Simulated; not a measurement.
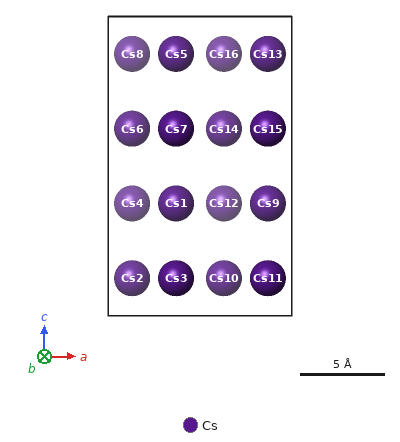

*The input geometry (spheres-only view of the cell of the calculation, along the b axis; atoms are numbered from 1 in the order of the input). An atom can appear more than once, as a periodic image.*

# Run report: Cs, molecular dynamics (part 1 of 3)

- system: Cs (Pbcm, 16 atoms in the cell)
- method: DFT r2SCAN-D3(BJ), scalar-relativistic, plane waves, PAW, no spin polarisation

The structure derives from a Materials Project entry. It belongs to a series of runs on one base structure; here: dynamics from the start. Figures and captions count atoms from 1; the log counts them from 0 in places.

Log
```
Warning: md: disabling space-group detection — thermal motion breaks the input geometry's symmetry, so no spatial operation reduces the k-mesh or symmetrises the density; time reversal is kept, so that k and −k are solved as one point where they differ and the mesh holds both, and exact exchange and, on two spinor components, a DFT+U term hold to it where the run has them: on two components no moment then forms, and a state that bears one, which a typed moment (crystal.atoms[].spin; refused beside efield: under a hybrid functional) reaches, can lie lower, under hf by electronvolts; crystal.symmetry.detect: false (a key that needs symmetry detection or time reversal refuses this as the deck is read) with time_reversal: false beside it drops time reversal too
Warning: the engine holds no damping parameters fitted to this dispersion correction and functional, so the run takes those fitted to r2scan beside the three-body term, which d3bj leaves out (hamiltonian.dispersion, under Limitations)
settings of this run that can trade accuracy for cost: accuracy: low. Do not mix this run's numbers with those of runs without the same settings; the input reference describes each key
band count auto-derived: 95 (N_el = 144.0; filled up to band 72; 88 by the electrons, moments and atoms)
Engine: dft, x86_64-unknown-linux-gnu
Pseudopotentials: kind: paw
Pseudopotential: Cs, paw, valence charge 9, recommended cutoff 500 eV (meta_gga), Cs.paw
Functional definition: r2SCAN
  parameter k0 = 0.174
  parameter k1 = 0.065
  parameter a1 = 4.9479
  exchange = r2scan_x(k0 = k0, k1 = k1, a1 = a1)
  correlation = r2scan_c
Crystal: 16 atoms, lattice volume = 1994.555 Å³
Basis set: ecut = 500 eV, 50625 PW (Γ), exchange–correlation on 243×225×405 points (27 copies of the dense FFT grid, shifted against one another)
Bands: 95, of which v1, the nominal top of the filled ones, is band 72 counted from 1 (71 counted from 0)
Symmetry: 1 space group operations
k-points: 1
Non-local potential: Cs, projectors of the file, l = 0: 3, l = 1: 2, l = 2: 2, l = 3: 2
PAW form: soft (Blöchl's): semilocal exchange-correlation on the pseudo side does not see the compensation charge
PAW frozen core: Cs, regenerated for the run's functional (the file was generated under x = pbe(κ = 0.804, μ = 0.2195149727645171), c = pbe(β = 0.06672455060314922))
PAW one-centre angular grid: Cs, 302 points (default); XC on 160 Gauss nodes
Initial density: superposition of atomic densities (neutral atoms: chi_scale 0, normalization atom), corrected by the library's trained network
Initial wavefunctions: pseudopotential atomic-orbital guess
Functional: x = r2scan, c = r2scan; τ floored in thin density (d = 2e-4 eV/Å³)
SCF iter   1: F=-90975.093897 eV  HF=-90975.074572 eV  |F-HF|=1.93e-2  |Δ(HF+E_count)|=         —  Δρ=2.31e-3  dr2=1.30e-1  dr2_τ=2.79e-3  ethr=1.77e-3  ⟨swp⟩=18.0  Hψ=553  notcnv=0
preconditioner: auto → Kerker (q_TF=auto, 1.761 Å⁻¹)  [metal: Δε(μ)=0.124 eV  Ē_g=1.495 eV  σ=0.160 eV  W_gap=0.19  n_scr=184 (ndim 8)  ℏωp=3.3 eV  f_vac=0.000  D(μ)=29.04/eV (n_scr^D=136)]
SCF iter   2: F=-90975.133873 eV  HF=-90975.116538 eV  |F-HF|=1.73e-2  |Δ(HF+E_count)|=   4.20e-2  Δρ=1.25e-3  dr2=5.21e-2  dr2_τ=1.51e-3  ethr=9.00e-5  ⟨swp⟩=4.0  Hψ=210  notcnv=0
SCF iter   3: F=-90975.149673 eV  HF=-90975.142309 eV  |F-HF|=7.36e-3  |Δ(HF+E_count)|=   2.58e-2  Δρ=4.01e-4  dr2=1.46e-2  dr2_τ=1.09e-4  ethr=3.61e-5  ⟨swp⟩=2.0  Hψ=157  notcnv=0
SCF iter   4: F=-90975.153329 eV  HF=-90975.152853 eV  |F-HF|=4.76e-4  |Δ(HF+E_count)|=   1.05e-2  Δρ=1.91e-4  dr2=2.54e-3  dr2_τ=7.22e-5  ethr=1.02e-5  ⟨swp⟩=3.0  Hψ=198  notcnv=0
SCF iter   5: F=-90975.153827 eV  HF=-90975.153705 eV  |F-HF|=1.22e-4  |Δ(HF+E_count)|=   8.52e-4  Δρ=5.33e-5  dr2=1.13e-4  dr2_τ=2.57e-6  ethr=1.76e-6  ⟨swp⟩=3.0  Hψ=195  notcnv=0
SCF iter   6: F=-90975.153906 eV  HF=-90975.153885 eV  |F-HF|=2.05e-5  |Δ(HF+E_count)|=   1.80e-4  Δρ=2.21e-5  dr2=4.24e-5  dr2_τ=1.26e-7  ethr=7.87e-8  ⟨swp⟩=5.0  Hψ=212  notcnv=0
SCF iter   7: F=-90975.153920 eV  HF=-90975.153918 eV  |F-HF|=2.25e-6  |Δ(HF+E_count)|=   3.31e-5  Δρ=9.65e-6  dr2=4.71e-6  dr2_τ=7.02e-8  ethr=2.94e-8  ⟨swp⟩=3.0  Hψ=180  notcnv=0
SCF iter   8: F=-90975.154109 eV  HF=-90975.154108 eV  |F-HF|=5.74e-7  |Δ(HF+E_count)|=   1.90e-4  Δρ=3.92e-6  dr2=1.43e-6  dr2_τ=3.50e-9  ethr=3.27e-9  ⟨swp⟩=3.0  Hψ=207  notcnv=0
SCF iter   9: F=-90975.154109 eV  HF=-90975.154109 eV  |F-HF|=2.32e-7  |Δ(HF+E_count)|=   9.40e-7  Δρ=2.53e-6  dr2=5.71e-7  dr2_τ=1.48e-9  ethr=9.93e-10  ⟨swp⟩=4.0  Hψ=222  notcnv=0
SCF iter  10: F=-90975.154110 eV  HF=-90975.154110 eV  |F-HF|=4.47e-8  |Δ(HF+E_count)|=   4.03e-7  Δρ=8.49e-7  dr2=6.05e-8  dr2_τ=5.29e-10  ethr=3.97e-10  ⟨swp⟩=2.0  Hψ=174  notcnv=0
SCF iter  11: F=-90975.154110 eV  HF=-90975.154110 eV  |F-HF|=8.27e-9  |Δ(HF+E_count)|=   7.80e-8  Δρ=4.54e-7  dr2=1.99e-8  dr2_τ=5.96e-11  ethr=1.11e-11  ⟨swp⟩=7.0  Hψ=368  notcnv=0
SCF iter  12: F=-90975.154110 eV  HF=-90975.154110 eV  |F-HF|=1.86e-9  |Δ(HF+E_count)|=   1.62e-8  Δρ=1.76e-7  dr2=2.91e-9  dr2_τ=8.07e-12  ethr=1.11e-11  ⟨swp⟩=7.0  Hψ=338  notcnv=0
SCF 1 converged in 12 iterations: F = -90975.154110 eV  dr2 = 2.91e-9
  greatest PAW one-centre occupation: 0.916 electrons in one spin orbital (limit 2), on the Cs atom at site 2 (counted from 0), in its partial waves of l = 0
md step     0: t =     0.00 fs  T =  1687.5 K  F+E_penalty+E_count = -90975.15410970 eV  E_kin = 3.490020 eV  (12 SCF iters)
Initial density: handed on by an earlier stage of this run
Initial wavefunctions: those handed on with the density
iter 1 solved again at ethr=7.16e-7 eV; its pass at ethr=3.10e-3 eV (dr2=1.03e-3 eV) is discarded
SCF iter   1: F=-90975.149239 eV  HF=-90975.109844 eV  |F-HF|=3.94e-2  |Δ(HF+E_count)|=         —  Δρ=1.39e-4  dr2=1.01e-3  dr2_τ=1.01e-2  ethr=7.16e-7  ⟨swp⟩=11.0  Hψ=653  notcnv=0
preconditioner: auto → Kerker (q_TF=auto, 1.761 Å⁻¹)  [metal: Δε(μ)=0.109 eV  Ē_g=1.448 eV  σ=0.160 eV  W_gap=0.17  n_scr=184 (ndim 8)  ℏωp=3.3 eV  f_vac=0.000  D(μ)=29.32/eV (n_scr^D=136)]
SCF iter   2: F=-90975.152944 eV  HF=-90975.152808 eV  |F-HF|=1.36e-4  |Δ(HF+E_count)|=   4.30e-2  Δρ=5.11e-5  dr2=2.97e-4  dr2_τ=5.23e-6  ethr=7.00e-7  ⟨swp⟩=3.0  Hψ=208  notcnv=0
SCF iter   3: F=-90975.153048 eV  HF=-90975.153147 eV  |F-HF|=9.95e-5  |Δ(HF+E_count)|=   3.40e-4  Δρ=2.89e-5  dr2=1.75e-4  dr2_τ=6.23e-7  ethr=2.06e-7  ⟨swp⟩=4.0  Hψ=226  notcnv=0
SCF iter   4: F=-90975.153169 eV  HF=-90975.153170 eV  |F-HF|=7.70e-7  |Δ(HF+E_count)|=   2.23e-5  Δρ=8.38e-6  dr2=1.22e-5  dr2_τ=4.59e-8  ethr=1.21e-7  ⟨swp⟩=4.0  Hψ=129  notcnv=0
SCF iter   5: F=-90975.153365 eV  HF=-90975.153365 eV  |F-HF|=4.98e-7  |Δ(HF+E_count)|=   1.95e-4  Δρ=3.90e-6  dr2=2.61e-6  dr2_τ=7.42e-9  ethr=8.45e-9  ⟨swp⟩=20.0  Hψ=341  notcnv=0
SCF iter   6: F=-90975.153356 eV  HF=-90975.153356 eV  |F-HF|=4.63e-7  |Δ(HF+E_count)|=   8.83e-6  Δρ=1.74e-6  dr2=8.27e-7  dr2_τ=1.56e-9  ethr=1.81e-9  ⟨swp⟩=8.0  Hψ=297  notcnv=0
SCF iter   7: F=-90975.153356 eV  HF=-90975.153356 eV  |F-HF|=5.21e-8  |Δ(HF+E_count)|=   1.38e-7  Δρ=6.86e-7  dr2=1.24e-7  dr2_τ=2.23e-10  ethr=5.74e-10  ⟨swp⟩=6.0  Hψ=319  notcnv=0
SCF iter   8: F=-90975.153356 eV  HF=-90975.153356 eV  |F-HF|=8.57e-9  |Δ(HF+E_count)|=   1.48e-8  Δρ=3.96e-7  dr2=3.39e-8  dr2_τ=4.37e-11  ethr=8.59e-11  ⟨swp⟩=6.0  Hψ=130  notcnv=0
SCF iter   9: F=-90975.153356 eV  HF=-90975.153356 eV  |F-HF|=1.46e-9  |Δ(HF+E_count)|=   6.74e-9  Δρ=2.22e-7  dr2=5.74e-9  dr2_τ=4.13e-11  ethr=1.11e-11  ⟨swp⟩=6.0  Hψ=289  notcnv=0
SCF 2 converged in 9 iterations: F = -90975.153356 eV  dr2 = 5.74e-9
  greatest PAW one-centre occupation: 0.916 electrons in one spin orbital (limit 2), on the Cs atom at site 13 (counted from 0), in its partial waves of l = 0
md step     1: t =     3.00 fs  T =  1769.1 K  F+E_penalty+E_count = -90975.15335633 eV  E_kin = 3.658745 eV  (9 SCF iters)
[... from here on the SCF iterations and repeated set-up lines of each step are left out, up to the last step ...]
md step     2: t =     6.00 fs  T =  1989.7 K  F+E_penalty+E_count = -90975.15139375 eV  E_kin = 4.115028 eV  (9 SCF iters)
md step     3: t =     9.00 fs  T =  1951.3 K  F+E_penalty+E_count = -90975.14816943 eV  E_kin = 4.035580 eV  (9 SCF iters)
md step     4: t =    12.00 fs  T =  2004.3 K  F+E_penalty+E_count = -90975.14382259 eV  E_kin = 4.145285 eV  (9 SCF iters)
md step     5: t =    15.00 fs  T =  2167.1 K  F+E_penalty+E_count = -90975.13864851 eV  E_kin = 4.481957 eV  (8 SCF iters)
md step     6: t =    18.00 fs  T =  2112.9 K  F+E_penalty+E_count = -90975.13241834 eV  E_kin = 4.369726 eV  (7 SCF iters)
md step     7: t =    21.00 fs  T =  1812.3 K  F+E_penalty+E_count = -90975.12519922 eV  E_kin = 3.748074 eV  (7 SCF iters)
md step     8: t =    24.00 fs  T =  2037.1 K  F+E_penalty+E_count = -90975.11745881 eV  E_kin = 4.213115 eV  (7 SCF iters)
md step     9: t =    27.00 fs  T =  2090.1 K  F+E_penalty+E_count = -90975.10863768 eV  E_kin = 4.322609 eV  (7 SCF iters)
md step    10: t =    30.00 fs  T =  1969.6 K  F+E_penalty+E_count = -90975.09856932 eV  E_kin = 4.073523 eV  (9 SCF iters)
md step    11: t =    33.00 fs  T =  2105.9 K  F+E_penalty+E_count = -90975.08766838 eV  E_kin = 4.355340 eV  (7 SCF iters)
md step    12: t =    36.00 fs  T =  2231.0 K  F+E_penalty+E_count = -90975.07586548 eV  E_kin = 4.613989 eV  (7 SCF iters)
md step    13: t =    39.00 fs  T =  2155.1 K  F+E_penalty+E_count = -90975.06342542 eV  E_kin = 4.457191 eV  (6 SCF iters)
md step    14: t =    42.00 fs  T =  2049.8 K  F+E_penalty+E_count = -90975.05141247 eV  E_kin = 4.239311 eV  (7 SCF iters)
md step    15: t =    45.00 fs  T =  1959.0 K  F+E_penalty+E_count = -90975.03936778 eV  E_kin = 4.051509 eV  (6 SCF iters)
md step    16: t =    48.00 fs  T =  2117.0 K  F+E_penalty+E_count = -90975.02646188 eV  E_kin = 4.378313 eV  (6 SCF iters)
md step    17: t =    51.00 fs  T =  1796.2 K  F+E_penalty+E_count = -90975.01340454 eV  E_kin = 3.714733 eV  (7 SCF iters)
md step    18: t =    54.00 fs  T =  1562.8 K  F+E_penalty+E_count = -90975.00068192 eV  E_kin = 3.232137 eV  (7 SCF iters)
md step    19: t =    57.00 fs  T =  1864.5 K  F+E_penalty+E_count = -90974.98808172 eV  E_kin = 3.856057 eV  (7 SCF iters)
md step    20: t =    60.00 fs  T =  1882.7 K  F+E_penalty+E_count = -90974.97527055 eV  E_kin = 3.893706 eV  (9 SCF iters)
md step    21: t =    63.00 fs  T =  1889.4 K  F+E_penalty+E_count = -90974.96138747 eV  E_kin = 3.907510 eV  (7 SCF iters)
md step    22: t =    66.00 fs  T =  1646.4 K  F+E_penalty+E_count = -90974.94712009 eV  E_kin = 3.404981 eV  (7 SCF iters)
md step    23: t =    69.00 fs  T =  1598.1 K  F+E_penalty+E_count = -90974.93368385 eV  E_kin = 3.305137 eV  (7 SCF iters)
md step    24: t =    72.00 fs  T =  1607.0 K  F+E_penalty+E_count = -90974.92051638 eV  E_kin = 3.323437 eV  (7 SCF iters)
md step    25: t =    75.00 fs  T =  1637.3 K  F+E_penalty+E_count = -90974.90647372 eV  E_kin = 3.386279 eV  (7 SCF iters)
md step    26: t =    78.00 fs  T =  1904.2 K  F+E_penalty+E_count = -90974.89031418 eV  E_kin = 3.938168 eV  (7 SCF iters)
md step    27: t =    81.00 fs  T =  1877.7 K  F+E_penalty+E_count = -90974.87257183 eV  E_kin = 3.883283 eV  (7 SCF iters)
md step    28: t =    84.00 fs  T =  1743.4 K  F+E_penalty+E_count = -90974.85434544 eV  E_kin = 3.605553 eV  (6 SCF iters)
md step    29: t =    87.00 fs  T =  1461.0 K  F+E_penalty+E_count = -90974.83720031 eV  E_kin = 3.021505 eV  (7 SCF iters)
md step    30: t =    90.00 fs  T =  1504.3 K  F+E_penalty+E_count = -90974.82145026 eV  E_kin = 3.111157 eV  (10 SCF iters)
md step    31: t =    93.00 fs  T =  1546.8 K  F+E_penalty+E_count = -90974.80682988 eV  E_kin = 3.199113 eV  (7 SCF iters)
md step    32: t =    96.00 fs  T =  1459.9 K  F+E_penalty+E_count = -90974.79220015 eV  E_kin = 3.019294 eV  (7 SCF iters)
md step    33: t =    99.00 fs  T =  1530.7 K  F+E_penalty+E_count = -90974.77678521 eV  E_kin = 3.165648 eV  (7 SCF iters)
md step    34: t =   102.00 fs  T =  1475.7 K  F+E_penalty+E_count = -90974.76272305 eV  E_kin = 3.052048 eV  (7 SCF iters)
md step    35: t =   105.00 fs  T =  1870.9 K  F+E_penalty+E_count = -90974.74767967 eV  E_kin = 3.869310 eV  (7 SCF iters)
md step    36: t =   108.00 fs  T =  1507.6 K  F+E_penalty+E_count = -90974.73097703 eV  E_kin = 3.118057 eV  (8 SCF iters)
md step    37: t =   111.00 fs  T =  1312.4 K  F+E_penalty+E_count = -90974.71495181 eV  E_kin = 2.714177 eV  (7 SCF iters)
md step    38: t =   114.00 fs  T =  1556.4 K  F+E_penalty+E_count = -90974.70115332 eV  E_kin = 3.218910 eV  (7 SCF iters)
md step    39: t =   117.00 fs  T =  1344.8 K  F+E_penalty+E_count = -90974.69124498 eV  E_kin = 2.781191 eV  (7 SCF iters)
md step    40: t =   120.00 fs  T =  1454.0 K  F+E_penalty+E_count = -90974.68421503 eV  E_kin = 3.007125 eV  (11 SCF iters)
md step    41: t =   123.00 fs  T =  1333.1 K  F+E_penalty+E_count = -90974.67851557 eV  E_kin = 2.757156 eV  (7 SCF iters)
md step    42: t =   126.00 fs  T =  1440.3 K  F+E_penalty+E_count = -90974.67180322 eV  E_kin = 2.978831 eV  (7 SCF iters)
md step    43: t =   129.00 fs  T =  1676.7 K  F+E_penalty+E_count = -90974.66626814 eV  E_kin = 3.467765 eV  (8 SCF iters)
md step    44: t =   132.00 fs  T =  1974.3 K  F+E_penalty+E_count = -90974.66230807 eV  E_kin = 4.083265 eV  (7 SCF iters)
md step    45: t =   135.00 fs  T =  1773.4 K  F+E_penalty+E_count = -90974.65791810 eV  E_kin = 3.667698 eV  (7 SCF iters)
md step    46: t =   138.00 fs  T =  1709.0 K  F+E_penalty+E_count = -90974.65552253 eV  E_kin = 3.534507 eV  (7 SCF iters)
md step    47: t =   141.00 fs  T =  1577.9 K  F+E_penalty+E_count = -90974.65330395 eV  E_kin = 3.263316 eV  (8 SCF iters)
md step    48: t =   144.00 fs  T =  1460.3 K  F+E_penalty+E_count = -90974.65093967 eV  E_kin = 3.020221 eV  (9 SCF iters)
md step    49: t =   147.00 fs  T =  1653.0 K  F+E_penalty+E_count = -90974.65048493 eV  E_kin = 3.418732 eV  (7 SCF iters)
md step    50: t =   150.00 fs  T =  1813.3 K  F+E_penalty+E_count = -90974.65010560 eV  E_kin = 3.750294 eV  (11 SCF iters)
md step    51: t =   153.00 fs  T =  1979.5 K  F+E_penalty+E_count = -90974.64943803 eV  E_kin = 4.093845 eV  (7 SCF iters)
md step    52: t =   156.00 fs  T =  1705.6 K  F+E_penalty+E_count = -90974.65005320 eV  E_kin = 3.527555 eV  (7 SCF iters)
```

Time and hardware: the r2SCAN-D3(BJ) dynamics run behind this (16 atoms in its input) took 21 min of wall time on 4 threads of AMD EPYC 9R45 (Zen 5), with a peak memory of 2.9 GiB. The command was `dft run input.yaml --threads 4 --pin off --max-ram 10240MiB --backend cpu --events-out ev --progress --plain --runs-dir out`. The host was shared, and the program was a development build.
